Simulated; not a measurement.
System: SnTe, space group Fm-3m (No. 225).

Input of the run:
```
crystal:
  lattice:
    - [0.0, 3.15085, 3.15085]
    - [3.15085, 0.0, 3.15085]
    - [3.15085, 3.15085, 0.0]
  atoms:
    - { symbol: Te, position: [0.5, 0.5, 0.5] }
    - { symbol: Sn, position: [0.0, 0.0, 0.0] }
hamiltonian:
  xc: lda
  pseudopotentials: { kind: paw }
kpoints:
  mp_grid: { grid: [5, 5, 5] }
scf:
  occupations: { method: fixed }
output:
  forces: true
  stress: true
elastic:
  mode: relaxed_ion
  stencil: two_point
```

Command:
```bash
dft run input.yaml --threads 2 --pin off --max-ram 5632MiB --backend cpu --events-out ev --progress --plain --runs-dir out
```

Method: plane-wave DFT, no spin polarisation; elastic constants in Voigt order on the axes of the given cell. Level: LDA.

- k mesh: 5×5×5
- occupations: fixed
- potentials: built-in PAW
- wave cutoff: 420 eV
- density cutoff: 1680 eV
- program settings: xc grid level 1

Predict the Young's modulus as a surface whose radius and colour give its value in each direction.

Over all directions E runs from 47 to 127 GPa, a ratio of 2.7, a strong anisotropy. E is 127 GPa along x, y and z alike, and 47 GPa along the body diagonal x + y + z. The Hill averages are K = 42 GPa and G = 30 GPa; K/G = 1.40.

Stiffness matrix C (GPa), Voigt order:
```
       xx     yy     zz    yz    xz    xy
xx  127.0    0.2    0.2   0.0   0.0   0.0
yy    0.2  127.0    0.2   0.0   0.0   0.0
zz    0.2    0.2  127.0   0.0   0.0   0.0
yz    0.0    0.0    0.0  17.7   0.0   0.0
xz    0.0    0.0    0.0   0.0  17.7   0.0
xy    0.0    0.0    0.0   0.0   0.0  17.7
```

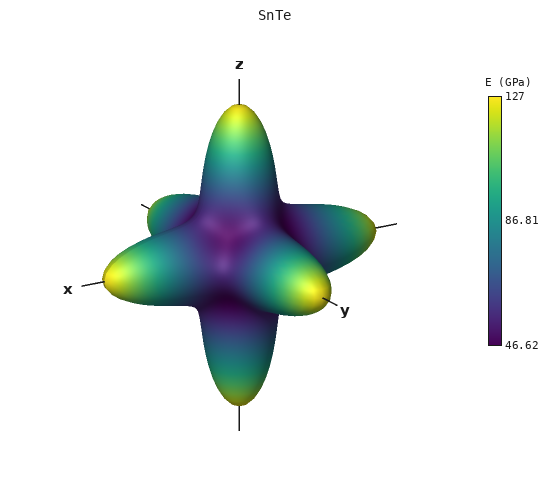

The LDA elastic-constant run behind this (2 atoms in its input) needed 3.1 s (wall time) on 2 threads of Intel Xeon Platinum 8488C (Sapphire Rapids), with a peak memory of 0.41 GiB. The host was shared, and the program was a development build.
